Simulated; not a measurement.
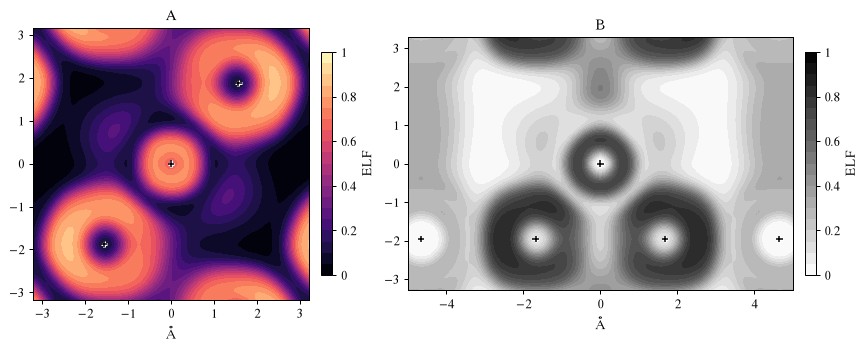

The electron localisation function of 2 systems, each on a plane through atoms (crosses mark nuclei in the plane).

Theory: DFT PBE+D3(BJ), scalar-relativistic, plane waves, PAW.

System 1: VSe$_{2}$, the (110) plane of the conventional cell. Space group P-3m1; changed on purpose from its base cell (volume × 0.94, shape and atoms relaxed); computed pressure about 3 GPa in this cell; computed without spin polarisation.

```cif
data_structure
_symmetry_space_group_name_H-M 'P 1'
_symmetry_Int_Tables_number 1
_cell_length_a 3.2546
_cell_length_b 3.2546
_cell_length_c 5.7447
_cell_angle_alpha 90.000
_cell_angle_beta 90.000
_cell_angle_gamma 120.000
_cell_volume 52.70
loop_
_atom_site_label
_atom_site_type_symbol
_atom_site_fract_x
_atom_site_fract_y
_atom_site_fract_z
_atom_site_occupancy
V1 V 0.00000 0.00000 0.00000 1
Se1 Se 0.33333 0.66667 0.27312 1
Se2 Se 0.66667 0.33333 0.72688 1
```

System 2: TaInSe$_{2}$, the (110) plane of the conventional cell. Space group P-6m2; a structure from a database of computed crystals, not necessarily the ambient phase.

```yaml
crystal:
  lattice:
    - [3.39098, 0.00000, 0.00000]
    - [-1.69549, 2.93667, 0.00000]
    - [0.00000, 0.00000, 9.30084]
  atoms:
    - { symbol: Ta, position: [0.66667, 0.33333, 0.50000] }
    - { symbol: In, position: [0.33333, 0.66667, 0.00000] }
    - { symbol: Se, position: [0.33333, 0.66667, 0.68100] }
    - { symbol: Se, position: [0.33333, 0.66667, 0.31900] }
```

### Which map belongs to which system?

Panel A is system 1, VSe$_{2}$: the plane holds V and Se. V–Se (2.45 Å): the ELF is about 0.50 at the midpoint. Panel B is system 2, TaInSe$_{2}$: the plane holds Ta, In and Se. Ta–Se (2.58 Å): the ELF is about 0.50 at the midpoint.

Wall times: PBE+D3(BJ) fixed-volume relaxation (3 atoms), 61 s on one thread of Arm Neoverse V1; PBE+D3(BJ) cell relaxation (4 atoms), 3.4 min on one thread of Arm Neoverse V2. Launch command: `dft run input.yaml --threads 1 --pin off --max-ram 2560MiB --backend cpu --events-out ev --progress --plain --runs-dir out`. This isn't a like-for-like benchmark. The hosts were shared, and the program was a development build.
